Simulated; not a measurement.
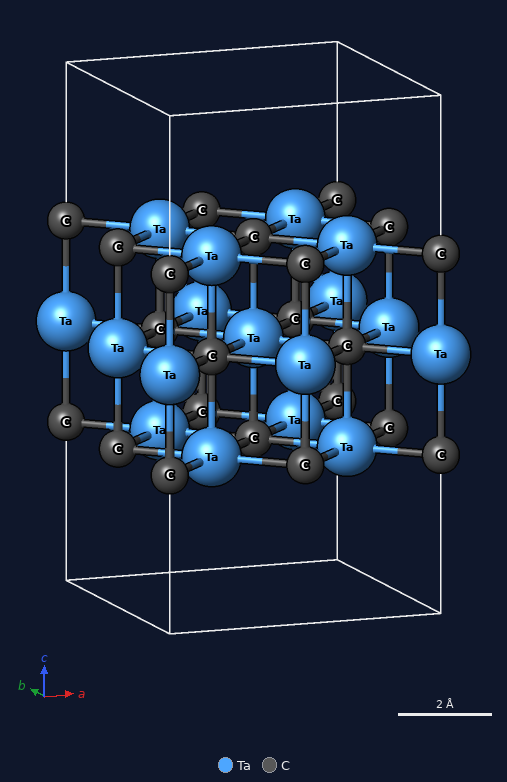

*The starting structure (ball-and-stick view of the cell of the calculation, with the vacuum cut short, seen slightly off an axis). An atom can appear more than once, as a periodic image.*

Near neighbours in the periodic cell (some may lie outside the picture): Ta has 5 C at 2.22 Å; C has 5 Ta at 2.22 Å; Ta has 6 C at 2.22 Å; C has 6 Ta at 2.22 Å.

# Run report: TaC, geometry relaxation (part 1 of 3)

System: TaC (slab, 24 atoms in the cell).
Method: DFT PBE+D3(BJ), scalar-relativistic, plane waves, PAW, no spin polarisation.

The structure derives from an entry of the Crystallography Open Database. The input holds or restrains some coordinates. It belongs to a series of runs on one base structure; here: clean slab, lower planes held.

## The input
```yaml
crystal:
  lattice:
    - [6.2855222138, 0.0, 0.0]
    - [0.0, 6.2855222138, 0.0]
    - [0.0, 0.0, 20.4445353806]
  atoms:
    - { symbol: Ta, position: [0.25, 0.25, 0.3913026073] }
    - { symbol: Ta, position: [0.25, 0.75, 0.3913026073] }
    - { symbol: Ta, position: [0.75, 0.25, 0.3913026073] }
    - { symbol: Ta, position: [0.75, 0.75, 0.3913026073] }
    - { symbol: C, position: [0.5, 0.5, 0.3913026073] }
    - { symbol: C, position: [0.5, 0.0, 0.3913026073] }
    - { symbol: C, position: [0.0, 0.5, 0.3913026073] }
    - { symbol: C, position: [0.0, 0.0, 0.3913026073] }
    - { symbol: Ta, position: [0.5, 0.5, 0.5] }
    - { symbol: Ta, position: [0.5, 0.0, 0.5] }
    - { symbol: Ta, position: [0.0, 0.5, 0.5] }
    - { symbol: Ta, position: [0.0, 0.0, 0.5] }
    - { symbol: C, position: [0.75, 0.75, 0.5] }
    - { symbol: C, position: [0.75, 0.25, 0.5] }
    - { symbol: C, position: [0.25, 0.75, 0.5] }
    - { symbol: C, position: [0.25, 0.25, 0.5] }
    - { symbol: Ta, position: [0.75, 0.75, 0.6086973927] }
    - { symbol: Ta, position: [0.75, 0.25, 0.6086973927] }
    - { symbol: Ta, position: [0.25, 0.75, 0.6086973927] }
    - { symbol: Ta, position: [0.25, 0.25, 0.6086973927] }
    - { symbol: C, position: [0.0, 0.0, 0.6086973927] }
    - { symbol: C, position: [0.0, 0.5, 0.6086973927] }
    - { symbol: C, position: [0.5, 0.0, 0.6086973927] }
    - { symbol: C, position: [0.5, 0.5, 0.6086973927] }
basis:
  ecutwfc: 420
kpoints:
  mp_grid: { grid: [3, 3, 1] }
hamiltonian:
  xc: pbe
  dispersion: d3bj
scf:
  occupations: { method: gaussian, width: 0.1 }
output:
  forces: true
  eigenvalues: true
  write_density: true
  write_potential: true
  elf: true
  volumetric_format: npy
relax:
  adjacent_minimum: "off"
  f_tol: 0.03
  max_steps: 70
  constraints: [{ sites: [0, 1, 2, 3, 4, 5, 6, 7] }]
efield:
  axis: 3
  dipole_correction: true
  ramp_width: 0.04
```

Machine: 4 threads of Arm Neoverse V1, 24 GiB of memory available, shared host.

Launch command:
```bash
dft run input.yaml --threads 4 --pin off --max-ram 10240MiB --backend cpu --events-out ev --progress --plain --runs-dir out
```

## Output
```
Engine: dft, aarch64-unknown-linux-gnu
Pseudopotentials: kind: paw
Pseudopotential: Ta, paw, valence charge 13, recommended cutoff 420 eV (normal), Ta.paw
Pseudopotential: C, paw, valence charge 4, recommended cutoff 420 eV (normal), C.paw
Functional definition: PBE
  parameter kappa = 0.804
  parameter beta = 0.06672455060314922
  exchange = pbe_x(kappa = kappa, mu = beta*pi^2/3)
  correlation = pbe_c(beta = beta)
Crystal: 24 atoms, lattice volume = 807.718 Å³
Basis set: ecut = 420 eV, 15825 PW (Γ), exchange–correlation on 90×90×288 points (8 copies of the dense FFT grid, shifted against one another)
Bands: 126, of which v1, the nominal top of the filled ones, is band 102 counted from 1 (101 counted from 0)
Symmetry: 32 space group operations
k-points: 3 of 9
Non-local potential: Ta, projectors of the file, l = 0: 3, l = 1: 2, l = 2: 2, l = 3: 1
Non-local potential: C, projectors of the file, l = 0: 2, l = 1: 2, l = 2: 1
PAW form: soft (Blöchl's): semilocal exchange-correlation on the pseudo side does not see the compensation charge
PAW one-centre angular grid: Ta, 590 points (default); XC on 64 Gauss nodes
PAW one-centre angular grid: C, 110 points (default); XC on 64 Gauss nodes
Initial density: superposition of atomic densities (neutral atoms: chi_scale 0, normalization atom), corrected by the library's trained network
Initial wavefunctions: pseudopotential atomic-orbital guess
Functional: x = pbe(κ = 0.804, μ = 0.2195149727645171), c = pbe(β = 0.06672455060314922)
SCF iter   1: F=—  HF=-122210.423219 eV  |F-HF|=—  |Δ(HF+E_count)|=         —  Δρ=4.32e-3  dr2=1.11e0  ethr=1.77e-3  p=0.000 e·Å  D=3.69e-15 V/Å  ΔV_dip=-0.00 eV  dr2_dipole=4.83e-8  V_vac-E_F(+/−)=3.54/3.54 eV  ⟨swp⟩=9.0  Hψ=1942  notcnv=0
efield: sawtooth ramp at fractional position 0.9800 (placed from the atoms, in the widest stretch of the axis that holds none; the zero of the levels goes with the place), width 0.0400; the density the first Hamiltonian is built on has a dipole p = 0.000 e·Å; the dipole correction subtracts the counter field D = 3.69e-15 V/Å, which shifts the + side's vacuum level by -0.00 eV against the − side's; the planar-averaged density in the ramp window peaks in size at 2.8e-5 e/Å³
preconditioner: auto → LDOS  [insulator: Δε(μ)=0.330 eV  Ē_g=7.405 eV  σ=0.100 eV  W_gap=0.50  n_scr=130 (ndim 8)  ℏωp=13.6 eV  f_vac=0.584  D(μ)=10.05/eV (n_scr^D=48)  ε∞_Penn≈4.4  β→1.0]
SCF iter   2: F=—  HF=-122210.371805 eV  |F-HF|=—  |Δ(HF+E_count)|=   5.14e-2  Δρ=3.90e-3  dr2=2.57e-1  ethr=5.46e-4  p=-0.000 e·Å  D=-2.31e-6 V/Å  ΔV_dip=0.00 eV  dr2_dipole=7.55e-8  V_vac-E_F(+/−)=3.48/3.48 eV  ⟨swp⟩=2.3  Hψ=581  notcnv=0  defer=39
SCF iter   3: F=—  HF=-122210.330606 eV  |F-HF|=—  |Δ(HF+E_count)|=   4.12e-2  Δρ=1.01e-3  dr2=1.84e-2  ethr=1.26e-4  p=-0.000 e·Å  D=-1.82e-6 V/Å  ΔV_dip=0.00 eV  dr2_dipole=4.99e-10  V_vac-E_F(+/−)=3.47/3.47 eV  ⟨swp⟩=2.0  Hψ=510  notcnv=0  defer=39
SCF iter   4: F=—  HF=-122210.328804 eV  |F-HF|=—  |Δ(HF+E_count)|=   1.80e-3  Δρ=2.68e-4  dr2=1.93e-3  ethr=9.00e-6  p=-0.000 e·Å  D=-1.36e-6 V/Å  ΔV_dip=0.00 eV  dr2_dipole=2.20e-10  V_vac-E_F(+/−)=3.45/3.45 eV  ⟨swp⟩=2.7  Hψ=614  notcnv=0  defer=23
SCF iter   5: F=—  HF=-122210.328671 eV  |F-HF|=—  |Δ(HF+E_count)|=   1.32e-4  Δρ=8.60e-5  dr2=1.49e-4  ethr=9.45e-7  p=-0.000 e·Å  D=-8.64e-7 V/Å  ΔV_dip=0.00 eV  dr2_dipole=5.37e-11  V_vac-E_F(+/−)=3.44/3.44 eV  ⟨swp⟩=2.3  Hψ=497  notcnv=0  defer=23
SCF iter   6: F=—  HF=-122210.328703 eV  |F-HF|=—  |Δ(HF+E_count)|=   3.14e-5  Δρ=5.00e-5  dr2=3.58e-5  ethr=7.31e-8  p=-0.000 e·Å  D=-3.09e-7 V/Å  ΔV_dip=0.00 eV  dr2_dipole=6.56e-12  V_vac-E_F(+/−)=3.43/3.43 eV  ⟨swp⟩=3.7  Hψ=749  notcnv=0  defer=23
SCF iter   7: F=-122210.328694 eV  HF=-122210.328697 eV  |F-HF|=2.67e-6  |Δ(HF+E_count)|=   5.66e-6  Δρ=1.99e-5  dr2=6.61e-6  ethr=1.10e-8  p=-0.000 e·Å  D=-1.42e-7 V/Å  ΔV_dip=0.00 eV  dr2_dipole=1.68e-11  V_vac-E_F(+/−)=3.42/3.42 eV  ⟨swp⟩=29.3  Hψ=4655  notcnv=0
SCF 1 converged in 7 iterations: F = -122210.328694 eV  dr2 = 6.61e-6
  greatest PAW one-centre occupation: 0.999 electrons in one spin orbital (limit 2), on the Ta atom at site 11 (counted from 0), in its partial waves of l = 0
relax step   1: F+E_penalty+E_count = -122210.32869442 eV  Δ(F+E_penalty+E_count) = +0.000e0 eV  max|allowed force component| = 2.366e0 eV/Å  Δτ_max = 0.0000 Å  (7 SCF iters, dr2 threshold 2.25e-5 eV, accepted)
Initial density: handed on by an earlier stage of this run
Initial wavefunctions: those handed on with the density
iter 1 solved again at ethr=6.87e-4 eV; its pass at ethr=3.10e-3 eV (dr2=1.40e0 eV) is discarded
SCF iter   1: F=—  HF=-122211.357102 eV  |F-HF|=—  |Δ(HF+E_count)|=         —  Δρ=9.51e-3  dr2=1.48e0  ethr=6.87e-4  p=0.000 e·Å  D=2.54e-6 V/Å  ΔV_dip=-0.00 eV  dr2_dipole=2.66e-1  V_vac-E_F(+/−)=3.59/3.59 eV  ⟨swp⟩=1.7  Hψ=1383  notcnv=0  defer=33
efield: sawtooth ramp at fractional position 0.9800 (handed on by an earlier solve), width 0.0400; the density the first Hamiltonian is built on has a dipole p = 0.000 e·Å; the dipole correction subtracts the counter field D = 2.54e-6 V/Å, which shifts the + side's vacuum level by -0.00 eV against the − side's; the planar-averaged density in the ramp window peaks in size at 4.2e-6 e/Å³
preconditioner: auto → LDOS  [metal: Δε(μ)=0.033 eV  Ē_g=7.536 eV  σ=0.100 eV  W_gap=0.18  n_scr=130 (ndim 8)  ℏωp=13.6 eV  f_vac=0.592  D(μ)=12.56/eV (n_scr^D=66)  β→1.0]
SCF iter   2: F=—  HF=-122211.321163 eV  |F-HF|=—  |Δ(HF+E_count)|=   3.59e-2  Δρ=6.31e-3  dr2=6.70e-1  ethr=6.87e-4  p=-0.040 e·Å  D=-8.85e-3 V/Å  ΔV_dip=0.18 eV  dr2_dipole=2.61e-2  V_vac-E_F(+/−)=3.48/3.30 eV  ⟨swp⟩=3.0  Hψ=568  notcnv=0  defer=33
SCF iter   3: F=—  HF=-122211.218355 eV  |F-HF|=—  |Δ(HF+E_count)|=   1.03e-1  Δρ=1.16e-3  dr2=7.73e-2  ethr=3.28e-4  p=-0.049 e·Å  D=-1.10e-2 V/Å  ΔV_dip=0.22 eV  dr2_dipole=3.21e-2  V_vac-E_F(+/−)=3.52/3.30 eV  ⟨swp⟩=2.0  Hψ=623  notcnv=0  defer=37
SCF iter   4: F=—  HF=-122211.215131 eV  |F-HF|=—  |Δ(HF+E_count)|=   3.22e-3  Δρ=3.83e-4  dr2=1.19e-2  ethr=3.79e-5  p=-0.074 e·Å  D=-1.66e-2 V/Å  ΔV_dip=0.34 eV  dr2_dipole=6.15e-3  V_vac-E_F(+/−)=3.53/3.19 eV  ⟨swp⟩=2.0  Hψ=494  notcnv=0  defer=37
SCF iter   5: F=—  HF=-122211.214346 eV  |F-HF|=—  |Δ(HF+E_count)|=   7.85e-4  Δρ=1.03e-4  dr2=7.64e-4  ethr=5.82e-6  p=-0.092 e·Å  D=-2.07e-2 V/Å  ΔV_dip=0.42 eV  dr2_dipole=3.74e-4  V_vac-E_F(+/−)=3.54/3.11 eV  ⟨swp⟩=2.3  Hψ=433  notcnv=0  defer=37
SCF iter   6: F=-122211.214298 eV  HF=-122211.214339 eV  |F-HF|=4.16e-5  |Δ(HF+E_count)|=   7.07e-6  Δρ=4.72e-5  dr2=5.61e-5  ethr=4.90e-8  p=-0.099 e·Å  D=-2.21e-2 V/Å  ΔV_dip=0.45 eV  dr2_dipole=7.88e-6  V_vac-E_F(+/−)=3.55/3.09 eV  ⟨swp⟩=33.3  Hψ=4905  notcnv=0
SCF 2 converged in 6 iterations: F = -122211.214298 eV  dr2 = 5.61e-5
  greatest PAW one-centre occupation: 0.999 electrons in one spin orbital (limit 2), on the Ta atom at site 19 (counted from 0), in its partial waves of l = 0
relax step   2: F+E_penalty+E_count = -122211.21429754 eV  Δ(F+E_penalty+E_count) = -8.856e-1 eV  max|allowed force component| = 1.124e0 eV/Å  Δτ_max = 0.1997 Å  (6 SCF iters, dr2 threshold 1.00e-4 eV, accepted)
SCF iter   1: F=—  HF=-122211.410883 eV  |F-HF|=—  |Δ(HF+E_count)|=         —  Δρ=3.62e-3  dr2=6.05e-1  ethr=6.39e-4  p=-0.099 e·Å  D=-2.21e-2 V/Å  ΔV_dip=0.45 eV  dr2_dipole=1.24e-1  V_vac-E_F(+/−)=3.54/3.08 eV  ⟨swp⟩=4.0  Hψ=708  notcnv=0  defer=45
efield: sawtooth ramp at fractional position 0.9800 (handed on by an earlier solve), width 0.0400; the density the first Hamiltonian is built on has a dipole p = -0.099 e·Å; the dipole correction subtracts the counter field D = -2.21e-2 V/Å, which shifts the + side's vacuum level by +0.45 eV against the − side's; the planar-averaged density in the ramp window peaks in size at 7.0e-6 e/Å³
preconditioner: auto → LDOS  [metal: Δε(μ)=0.070 eV  Ē_g=7.518 eV  σ=0.100 eV  W_gap=0.37  n_scr=130 (ndim 8)  ℏωp=13.6 eV  f_vac=0.596  D(μ)=14.64/eV (n_scr^D=74)  β→1.0]
SCF iter   2: F=—  HF=-122211.373536 eV  |F-HF|=—  |Δ(HF+E_count)|=   3.73e-2  Δρ=2.03e-3  dr2=8.92e-2  ethr=2.97e-4  p=-0.114 e·Å  D=-2.55e-2 V/Å  ΔV_dip=0.52 eV  dr2_dipole=1.73e-2  V_vac-E_F(+/−)=3.57/3.05 eV  ⟨swp⟩=2.0  Hψ=595  notcnv=0  defer=45
SCF iter   3: F=—  HF=-122211.363290 eV  |F-HF|=—  |Δ(HF+E_count)|=   1.02e-2  Δρ=1.19e-3  dr2=3.89e-2  ethr=4.37e-5  p=-0.112 e·Å  D=-2.50e-2 V/Å  ΔV_dip=0.51 eV  dr2_dipole=1.13e-3  V_vac-E_F(+/−)=3.57/3.06 eV  ⟨swp⟩=3.0  Hψ=708  notcnv=0  defer=45
SCF iter   4: F=—  HF=-122211.355624 eV  |F-HF|=—  |Δ(HF+E_count)|=   7.67e-3  Δρ=1.65e-4  dr2=9.03e-4  ethr=1.91e-5  p=-0.116 e·Å  D=-2.61e-2 V/Å  ΔV_dip=0.53 eV  dr2_dipole=2.99e-4  V_vac-E_F(+/−)=3.58/3.05 eV  ⟨swp⟩=2.3  Hψ=647  notcnv=0  defer=45
SCF iter   5: F=-122211.355552 eV  HF=-122211.355612 eV  |F-HF|=5.98e-5  |Δ(HF+E_count)|=   1.15e-5  Δρ=5.08e-5  dr2=6.25e-5  ethr=3.87e-8  p=-0.117 e·Å  D=-2.62e-2 V/Å  ΔV_dip=0.54 eV  dr2_dipole=2.26e-5  V_vac-E_F(+/−)=3.59/3.05 eV  ⟨swp⟩=27.3  Hψ=4973  notcnv=0
SCF 3 converged in 5 iterations: F = -122211.355552 eV  dr2 = 6.25e-5
relax step   3: F+E_penalty+E_count = -122211.35555227 eV  Δ(F+E_penalty+E_count) = -1.413e-1 eV  max|allowed force component| = 1.920e-1 eV/Å  Δτ_max = 0.0550 Å  (5 SCF iters, dr2 threshold 7.89e-5 eV, accepted)
SCF iter   1: F=—  HF=-122211.376588 eV  |F-HF|=—  |Δ(HF+E_count)|=         —  Δρ=1.15e-3  dr2=1.57e-2  ethr=3.21e-4  p=-0.117 e·Å  D=-2.62e-2 V/Å  ΔV_dip=0.54 eV  dr2_dipole=5.07e-3  V_vac-E_F(+/−)=3.58/3.04 eV  ⟨swp⟩=2.0  Hψ=562  notcnv=0  defer=26
efield: sawtooth ramp at fractional position 0.9800 (handed on by an earlier solve), width 0.0400; the density the first Hamiltonian is built on has a dipole p = -0.117 e·Å; the dipole correction subtracts the counter field D = -2.62e-2 V/Å, which shifts the + side's vacuum level by +0.54 eV against the − side's; the planar-averaged density in the ramp window peaks in size at 6.8e-6 e/Å³
preconditioner: auto → LDOS  [metal: Δε(μ)=0.084 eV  Ē_g=7.516 eV  σ=0.100 eV  W_gap=0.43  n_scr=130 (ndim 8)  ℏωp=13.6 eV  f_vac=0.595  D(μ)=13.24/eV (n_scr^D=74)  β→1.0]
SCF iter   2: F=—  HF=-122211.373811 eV  |F-HF|=—  |Δ(HF+E_count)|=   2.78e-3  Δρ=5.46e-4  dr2=4.34e-3  ethr=7.70e-6  p=-0.100 e·Å  D=-2.25e-2 V/Å  ΔV_dip=0.46 eV  dr2_dipole=1.78e-4  V_vac-E_F(+/−)=3.54/3.08 eV  ⟨swp⟩=3.0  Hψ=613  notcnv=0  defer=25
SCF iter   3: F=—  HF=-122211.373158 eV  |F-HF|=—  |Δ(HF+E_count)|=   6.53e-4  Δρ=1.68e-4  dr2=9.49e-4  ethr=2.13e-6  p=-0.099 e·Å  D=-2.23e-2 V/Å  ΔV_dip=0.46 eV  dr2_dipole=4.53e-4  V_vac-E_F(+/−)=3.54/3.08 eV  ⟨swp⟩=2.7  Hψ=708  notcnv=0  defer=25
SCF iter   4: F=—  HF=-122211.373018 eV  |F-HF|=—  |Δ(HF+E_count)|=   1.41e-4  Δρ=5.94e-5  dr2=1.63e-4  ethr=4.65e-7  p=-0.095 e·Å  D=-2.14e-2 V/Å  ΔV_dip=0.44 eV  dr2_dipole=9.85e-5  V_vac-E_F(+/−)=3.53/3.09 eV  ⟨swp⟩=2.3  Hψ=517  notcnv=0  defer=25
SCF iter   5: F=—  HF=-122211.372999 eV  |F-HF|=—  |Δ(HF+E_count)|=   1.87e-5  Δρ=1.58e-5  dr2=7.81e-6  ethr=8.01e-8  p=-0.092 e·Å  D=-2.07e-2 V/Å  ΔV_dip=0.42 eV  dr2_dipole=4.99e-6  V_vac-E_F(+/−)=3.52/3.10 eV  ⟨swp⟩=2.0  Hψ=478  notcnv=0  defer=25
SCF iter   6: F=-122211.372998 eV  HF=-122211.372999 eV  |F-HF|=5.31e-7  |Δ(HF+E_count)|=   9.71e-8  Δρ=6.39e-6  dr2=7.67e-7  ethr=1.13e-9  p=-0.092 e·Å  D=-2.05e-2 V/Å  ΔV_dip=0.42 eV  dr2_dipole=3.40e-7  V_vac-E_F(+/−)=3.52/3.10 eV  ⟨swp⟩=27.3  Hψ=4163  notcnv=0
SCF 4 converged in 6 iterations: F = -122211.372998 eV  dr2 = 7.67e-7
relax step   4: F+E_penalty+E_count = -122211.37299827 eV  Δ(F+E_penalty+E_count) = -1.745e-2 eV  max|allowed force component| = 9.333e-2 eV/Å  Δτ_max = 0.0154 Å  (6 SCF iters, dr2 threshold 2.30e-6 eV, accepted)
```
